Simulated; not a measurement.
```
Al N O
1.0
    -4.77386   -2.75619    4.33829
     4.77386   -2.75619    4.33829
     0.00000    5.51238    4.33829
Al N O
16 1 23
Direct
  0.14734 0.14633 0.15161
  0.64858 0.64572 0.14592
  0.65022 0.15089 0.64508
  0.13450 0.64932 0.65926
  0.35428 0.35142 0.35408
  0.85367 0.85266 0.34839
  0.84911 0.34978 0.85492
  0.35068 0.86550 0.84074
  0.65825 0.64861 0.64280
  0.14142 0.15439 0.64795
  0.14459 0.64930 0.13450
  0.64832 0.14679 0.14958
  0.84561 0.85858 0.85205
  0.35139 0.34175 0.85720
  0.35070 0.85541 0.36550
  0.85321 0.35168 0.35042
  0.40956 0.59044 0.75000
  0.90110 0.09890 0.75000
  0.90724 0.59669 0.24986
  0.40331 0.09276 0.25014
  0.40286 0.24930 0.59846
  0.90068 0.75269 0.59380
  0.90352 0.24782 0.09853
  0.40247 0.73368 0.07261
  0.59675 0.75118 0.39780
  0.09846 0.25108 0.40254
  0.08933 0.75556 0.89978
  0.59769 0.24688 0.90482
  0.75312 0.40231 0.59518
  0.24444 0.91067 0.60022
  0.24882 0.40325 0.10220
  0.74892 0.90154 0.09746
  0.26632 0.59753 0.42739
  0.75218 0.09648 0.40147
  0.75070 0.59714 0.90154
  0.24731 0.09932 0.90620
  0.59749 0.40251 0.25000
  0.10490 0.89510 0.25000
  0.09325 0.40231 0.75347
  0.59769 0.90675 0.74653
```

Theory: DFT PBEsol, scalar-relativistic, plane waves, PAW.

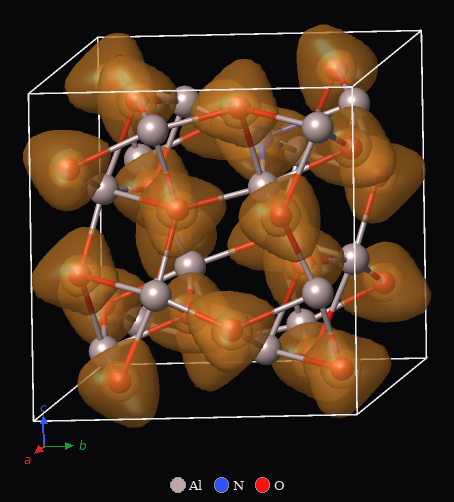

Al₁₆NO₂₃ (cell charge +1, with a compensating background) (cell with a defect). Isosurface of the electron localisation function at 0.75 (orange), seen slightly off an axis. Only the valence region is drawn (cores and ρ < 0.01 e/Å³ removed). Sticks mark near contacts.

In a PAW calculation such maps are meaningful between the atoms, not at the nuclei.

**Identify the bonds, lone pairs and shells in this picture.**

At this value the surface marks out one region on N in which the atom's valence shell and bonds are merged and 23 regions on O in which the atom's valence shell and bonds are merged, counted in one cell of 40 atoms. Regions shared between cells count once. Profiles from the grid: Al–O (1.81 Å): the ELF peaks at about 0.85 in the valence shell of O, 0.7 Å from its nucleus, and is about 0.85 at the midpoint. Al–N (1.91 Å): the ELF peaks at about 0.95 in the valence shell of N, 0.7 Å from its nucleus, and is about 0.90 at the midpoint.

Run time: the PBEsol relaxation behind this (40 atoms in its input) took 33 s of wall time on 4 threads of Intel Xeon 6975P-C (Granite Rapids), with a peak memory of 1 GiB. Launch command: `dft run input.yaml --threads 4 --pin off --max-ram 10240MiB --backend cpu --events-out ev --progress --plain --runs-dir out`. The host was shared, and the program was a development build.
